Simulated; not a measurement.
Take the following structure.

```xyz
16
Lattice="3.0918 0.0000 0.0000 0.0000 13.7102 0.0000 0.0000 0.0000 5.0740" Properties=species:S:1:pos:R:3 pbc="T T T"
Si    1.5459    3.2850    5.0509
Si    0.0000   11.3177    5.0509
Si    1.5459    8.6401    5.0509
Si    0.0000    5.9626    5.0509
Si    0.0000    2.3925    2.5139
Si    1.5459   10.4252    2.5139
Si    0.0000    7.7476    2.5139
Si    1.5459    5.0701    2.5139
C     1.5459    3.2850    3.1437
C     0.0000   11.3177    3.1437
C     1.5459    8.6401    3.1437
C     0.0000    5.9626    3.1437
C     0.0000    2.3925    0.6067
C     1.5459   10.4252    0.6067
C     0.0000    7.7476    0.6067
C     1.5459    5.0701    0.6067
```

Q: What crystal do these data define?

A: Formula: SiC. The lattice is primitive orthorhombic and the space group Pmc2_1 (No. 26). It has 16 atoms to the cell (8 Si, 8 C). With all contacts inside bonding distance counted, the coordination numbers are Si 3 to 4 (mean 3.8) and C 3 to 4 (mean 3.8). The contacts within bonding distance build SiC layers parallel to (010).

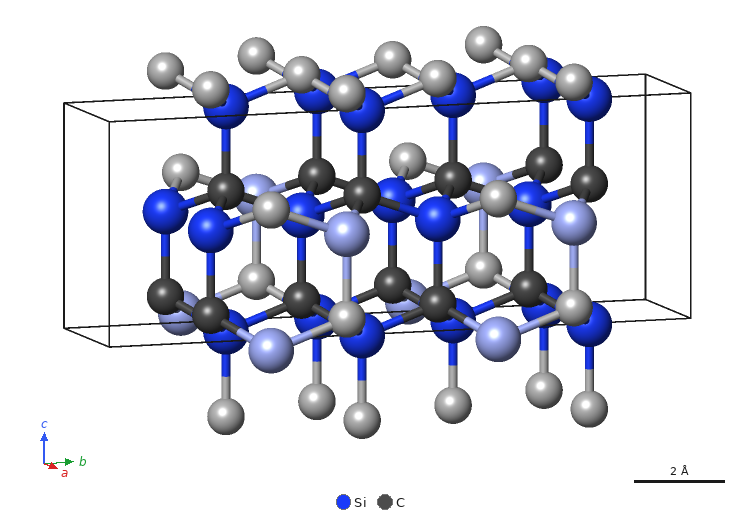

An orthographic ball-and-stick view of the structure, slightly off an axis. The wireframe shows the conventional unit cell. The bonded neighbours beyond the faces are included, in fainter colours. Colours: silicon blue, carbon dark grey.

It goes back to a structure as deposited in the Crystallography Open Database. The crystal was then opened or pressed together across a cut. It was run through an electronic-structure code as a DFT input.

At this level of theory the run's own cell isn't at rest (force components up to 2.4 eV/Å), so its distances can differ from those at equilibrium, the more so the softer the solid.

The PBE single point behind this (16 atoms in its input) needed 9.1 s (wall time) on 2 threads of Intel Xeon 6975P-C (Granite Rapids), with a peak memory of 0.61 GiB. Launch command: `dft run input.yaml --threads 2 --pin off --max-ram 5120MiB --backend cpu --events-out ev --progress --plain --runs-dir out`. The host was shared, and the program was a development build.
